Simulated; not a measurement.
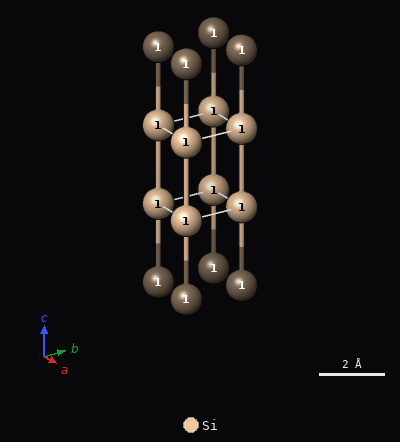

**Figure 1.** The input geometry (ball-and-stick view of the cell of the calculation, seen slightly off an axis; neighbours outside the cell are drawn fainter; atoms are numbered from 1 in the order of the input). An atom can appear more than once, as a periodic image.

**Si: single-point calculation**

Si (P6/mmm, 1 atom in the cell), computed with DFT r2SCAN, scalar-relativistic, plane waves, PAW, no spin polarisation.

The structure derives from a Materials Project entry. Figures and captions count atoms from 1; the log counts them from 0 in places.

**Log**
```
Engine: dft, x86_64-unknown-linux-gnu
Pseudopotentials: kind: paw
Pseudopotential: Si, paw, valence charge 4, recommended cutoff 500 eV (meta_gga), Si.paw
Functional definition: r2SCAN
  parameter k0 = 0.174
  parameter k1 = 0.065
  parameter a1 = 4.9479
  exchange = r2scan_x(k0 = k0, k1 = k1, a1 = a1)
  correlation = r2scan_c
Crystal: 1 atoms, lattice volume = 14.927 Å³
Basis set: ecut = 500 eV, 393 PW (Γ), exchange–correlation on 80×80×80 points (64 copies of the dense FFT grid, shifted against one another)
Bands: 6, of which v1, the nominal top of the filled ones, is band 2 counted from 1 (1 counted from 0)
Symmetry: 24 space group operations
Space group: P6/mmm (ITA 191), of the structure as read, at distance tolerance 2.5e-5 Å
k-points: 793 of 13824
Non-local potential: Si, projectors of the file, l = 0: 2, l = 1: 2, l = 2: 2
PAW form: soft (Blöchl's): semilocal exchange-correlation on the pseudo side does not see the compensation charge
PAW frozen core: Si, regenerated for the run's functional (the file was generated under x = pbe(κ = 0.804, μ = 0.2195149727645171), c = pbe(β = 0.06672455060314922))
PAW one-centre angular grid: Si, 302 points (default); XC on 160 Gauss nodes
Initial density: superposition of atomic densities (neutral atoms: chi_scale 0, normalization atom), corrected by the library's trained network
Initial wavefunctions: pseudopotential atomic-orbital guess
Functional: x = r2scan, c = r2scan; τ floored in thin density (d = 2e-4 eV/Å³)
SCF iter   1: F=—  HF=-638.604139 eV  |F-HF|=—  |Δ(HF+E_count)|=         —  Δρ=4.54e-3  dr2=2.13e-3  dr2_τ=4.93e-3  ethr=1.77e-3  ⟨swp⟩=5.1  Hψ=45059  notcnv=0
preconditioner: auto → none  [metal: Δε(μ)=0.013 eV  Ē_g=14.660 eV  σ=0.150 eV  W_gap=0.05  n_scr=0 (ndim 8)  ℏωp=19.2 eV  f_vac=0.000  D(μ)=0.37/eV (n_scr^D=0)]
SCF iter   2: F=—  HF=-638.628353 eV  |F-HF|=—  |Δ(HF+E_count)|=   2.42e-2  Δρ=2.98e-3  dr2=8.35e-4  dr2_τ=4.26e-6  ethr=5.34e-5  ⟨swp⟩=2.0  Hψ=15749  notcnv=0  defer=101
SCF iter   3: F=—  HF=-638.629129 eV  |F-HF|=—  |Δ(HF+E_count)|=   7.76e-4  Δρ=2.44e-4  dr2=5.70e-6  dr2_τ=8.27e-7  ethr=2.09e-5  ⟨swp⟩=2.2  Hψ=6220  notcnv=0  defer=101
SCF iter   4: F=—  HF=-638.629150 eV  |F-HF|=—  |Δ(HF+E_count)|=   2.11e-5  Δρ=6.26e-5  dr2=3.78e-7  dr2_τ=8.41e-9  ethr=1.42e-7  ⟨swp⟩=2.0  Hψ=6255  notcnv=0  defer=101
iter 5 did not close the SCF: its close was put off for the readings that it lacked (scf_convergence_deferred on its scf_iter line)
SCF iter   5: F=-638.629151 eV  HF=-638.629151 eV  |F-HF|=1.59e-8  |Δ(HF+E_count)|=   8.25e-7  Δρ=9.57e-6  dr2=7.47e-9  dr2_τ=1.82e-10  ethr=9.45e-9  ⟨swp⟩=2.0  Hψ=6255  notcnv=0  defer=101
SCF iter   6: F=-638.629151 eV  HF=-638.629151 eV  |F-HF|=9.63e-10  |Δ(HF+E_count)|=   1.68e-8  Δρ=2.32e-6  dr2=5.87e-10  dr2_τ=1.05e-11  ethr=1.87e-10  ⟨swp⟩=5.5  Hψ=21024  notcnv=0
SCF 1 converged in 6 iterations: F = -638.629151 eV  dr2 = 5.87e-10
  greatest PAW one-centre occupation: 0.662 electrons in one spin orbital (limit 2), on the Si atom at site 0 (counted from 0), in its partial waves of l = 0
SCF converged after 6 iterations
Free energy (F): -638.629151 eV
Harris-Foulkes:  -638.629151 eV  (|F-HF|=9.63e-10)
Internal energy: -638.624975 eV  (E = F + TS)
E sigma→0 (E₀):  -638.627063 eV
Entropy (-TS):   -0.004176 eV (-4.176 meV/atom)
Fermi energy:    10.057169 eV
--- Per-component energies (eV) ---
  E_band       = 16.720538
  E_kinetic    = 41.384344
  E_local      = -0.384589  (includes V_loc(G=0)·N_el)
  E_nonlocal   = 24.426494
  E_hartree    = 1.102150
  E_xc         = -52.104690
  E_vxc        = -50.847114  (∫ρ·V_xc dr)
  E_paw        = -519.151169  (= ΣΔE_a)
  E_vpaw       = -2.162478  (= ΣTr[D̂ρ^β])
  E_aug_tail   = 0.000005  (compensation charges beyond the density's cutoff)
  E_vtau       = 2.099625  (kinetic-family band-sum trace: ∫τ·v_τ [+ j·A + Jᵃ·Aᵃ] dr)
  E_ewald      = -133.821087
  E_core_change = -0.076433  (= ΣΔE_core)
  E_smearing   = -0.004176  (= −TS)
  E_closure    = 0.000000  (closes the sum)
  Σ components = -638.629151   (vs F -638.629151, Δ=0.00e0)
--- Forces (eV/Å), atoms counted from 1 ---
  atom   1  Si    -0.00000000     0.00000000     0.00000000
  max |Σ_I F_I| component: 1.03e-33 eV/Å
--- Stress (GPa, compression-positive) ---
        0.902448       0.000000       0.000000
        0.000000       0.902448       0.000000
        0.000000       0.000000      -1.697987
  P = ⅓ Tr σ = 0.0356 GPa (0.356 kbar)
--- Band table (eV; the first three rows and the last of 793) ---
  k-point 0: bands = ["-4.7275", "17.8004", "18.0867", "21.0764", "21.0764", "23.0354"]
  k-point 1: bands = ["-4.6857", "16.3290", "19.5494", "21.1095", "21.1095", "23.0686"]
  k-point 2: bands = ["-4.5602", "14.7361", "21.1111", "21.2090", "21.2090", "23.1674"]
  k-point 792: bands = ["8.9264", "9.0668", "9.0668", "11.2625", "14.2870", "14.2870"]
```

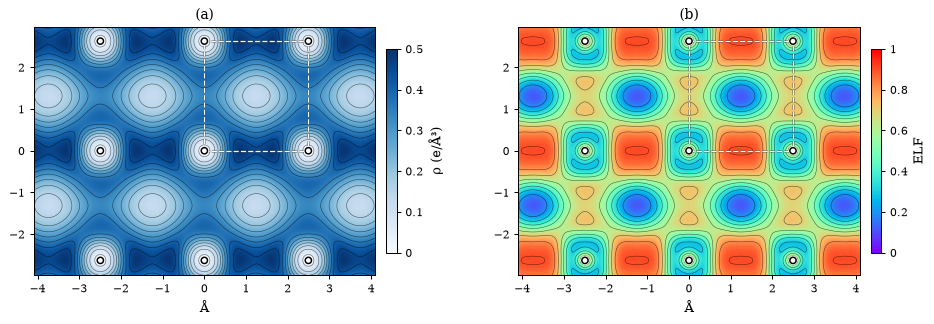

**Figure 2.** (a) valence pseudo-density; (b) electron localisation function on the (11̄0) plane of the conventional cell. Circles mark the nuclei in the plane (Si). The section cuts through Si sites. Away from the nuclei the density in this plane falls to 0.12 e/Å³ at its lowest. The plotted fields are those of the smooth pseudo-waves, so they aren't physical inside the PAW spheres.

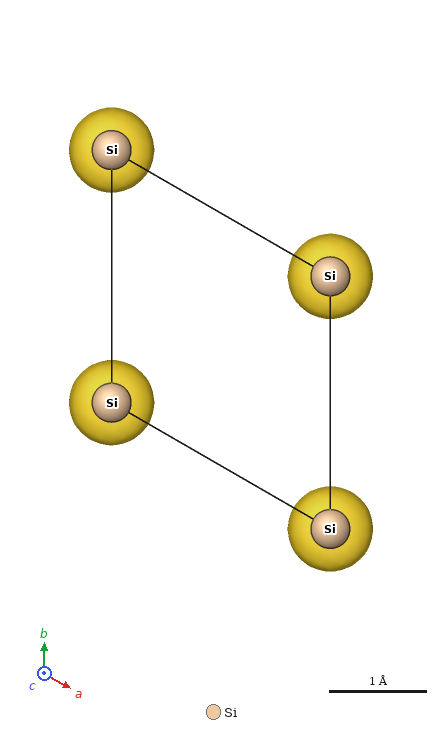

**Figure 3.** Isosurface of the electron localisation function at 0.8 (yellow), seen along the c axis. Core shells and regions of very low density are left out. Sticks mark near contacts. The outline is the cell set on symmetry axes.

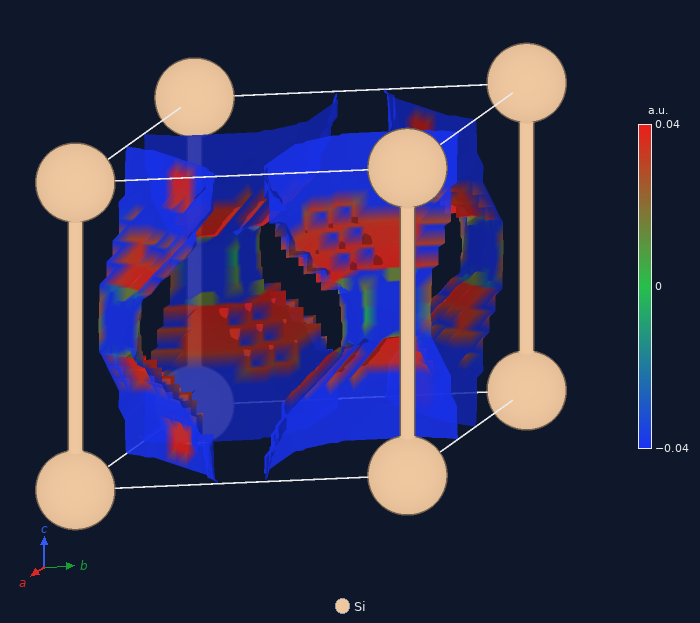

**Figure 4.** Non-covalent interaction (NCI) plot: the surface where the reduced density gradient is 0.5, for densities under 0.05 a.u., coloured by sign(λ₂)ρ; seen slightly off an axis. The outline is the cell set on symmetry axes.

The run was set up as follows.

**Input**
```yaml
crystal:
  lattice:
    - [2.6290009028, 0.0, 0.0]
    - [-1.3145004514, 2.2767815684, 0.0]
    - [0.0, 0.0, 2.4937990725]
  atoms:
    - { symbol: Si, position: [0.0, 0.0, 0.0] }
basis:
  ecutwfc: 500
kpoints:
  mp_grid: { grid: [24, 24, 24] }
hamiltonian:
  xc: r2scan
scf:
  occupations: { method: gaussian, width: 0.15 }
output:
  forces: true
  stress: true
  eigenvalues: true
  write_density: true
  write_potential: true
  elf: true
  volumetric_format: npy
```

Command:
```bash
dft run input.yaml --threads 2 --pin off --max-ram 5120MiB --backend cpu --events-out ev --progress --plain --runs-dir out
```

**Results in brief**

```tsv
quantity	value
outcome	converged
space group (tolerance 0.01 Å)	P6/mmm (191)
electrons treated	4
free energy	−638.6292 eV
Fermi energy	10.057 eV
gap on the k-point mesh	none (metallic)
pressure	0.04 GPa
largest force (length of the vector)	under 0.001 eV/Å
hardware	2 threads of Intel Xeon (Sapphire Rapids), 32 GiB of memory available, shared host
wall time	5.1 s (CPU time 9.8 s)
peak memory	0.49 GiB
```
